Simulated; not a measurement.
System: Hf.

The calculation's input:

```
crystal:
  lattice:
    - [-1.7723126184, 1.7723126184, 1.7723126184]
    - [1.7723126184, -1.7723126184, 1.7723126184]
    - [1.7723126184, 1.7723126184, -1.7723126184]
  atoms:
    - { symbol: Hf, position: [0.0, 0.0, 0.0] }
basis:
  ecutwfc: 420
kpoints:
  mp_grid: { grid: [16, 16, 16] }
  band_path:
    path:
      - [[0.0, 0.0, 0.0], [0.5, -0.5, 0.5], [0.0, 0.0, 0.5], [0.0, 0.0, 0.0], [0.25, 0.25, 0.25], [0.5, -0.5, 0.5]]
      - [[0.25, 0.25, 0.25], [0.0, 0.0, 0.5]]
    npoints: 14
hamiltonian:
  xc: lda
scf:
  occupations: { method: gaussian, width: 0.1 }
  n_extra_bands: 6
output:
  forces: true
  stress: true
  eigenvalues: true
  populations: true
  dos: { projected: true, de: 0.02, nscf_kmesh: { grid: [24, 24, 24] } }
  bader: true
  write_density: true
  write_potential: true
  elf: true
  volumetric_format: npy
```

Run with:

```sh
dft run input.yaml --threads 1 --pin off --max-ram 2560MiB --backend cpu --events-out ev --progress --plain --runs-dir out
```

Below, planes, directions and counts refer to the conventional cell (a = 3.54 Å, b = 3.54 Å, c = 3.54 Å, α = 90.00°, β = 90.00°, γ = 90.00°).

Space group Im-3m; computed pressure about −9 GPa in this cell.

Theory: DFT LDA, scalar-relativistic, plane waves, PAW.

### Predict the valence pseudo-density and electron localisation function between the atoms.

Hf–Hf (3.07 Å): ρ is about 0.2 e/Å³ halfway; the ELF is about 0.20 at the midpoint; no shared electron pair shows on this line.

### Metal or insulator at this level of theory?

It has no gap at the Fermi level in this calculation.

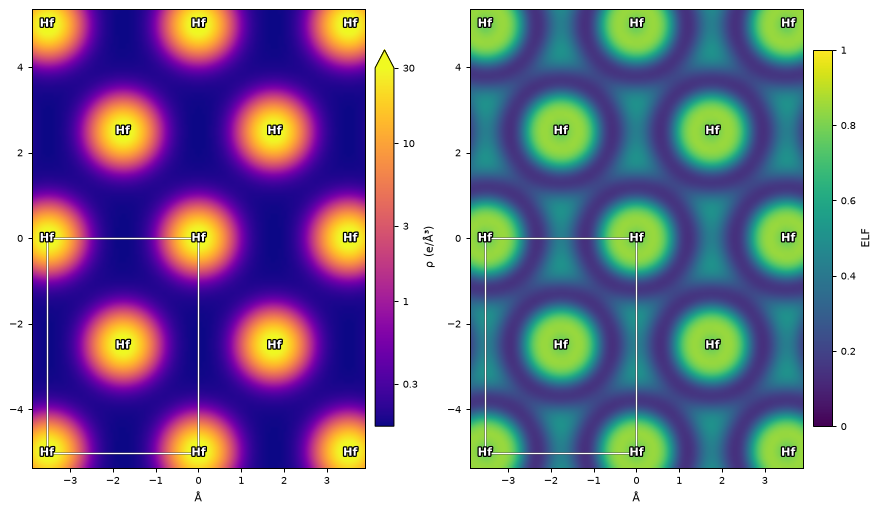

Computed valence pseudo-density and electron localisation function on the (101̄) plane of the conventional cell, in this order. 

The density is the valence pseudo-density of a PAW calculation; it isn't the true density close to the nuclei.

Time and hardware: the LDA single point behind this took 16 s on one thread of Arm Neoverse V1. The host was shared with other jobs. The program was a development build.
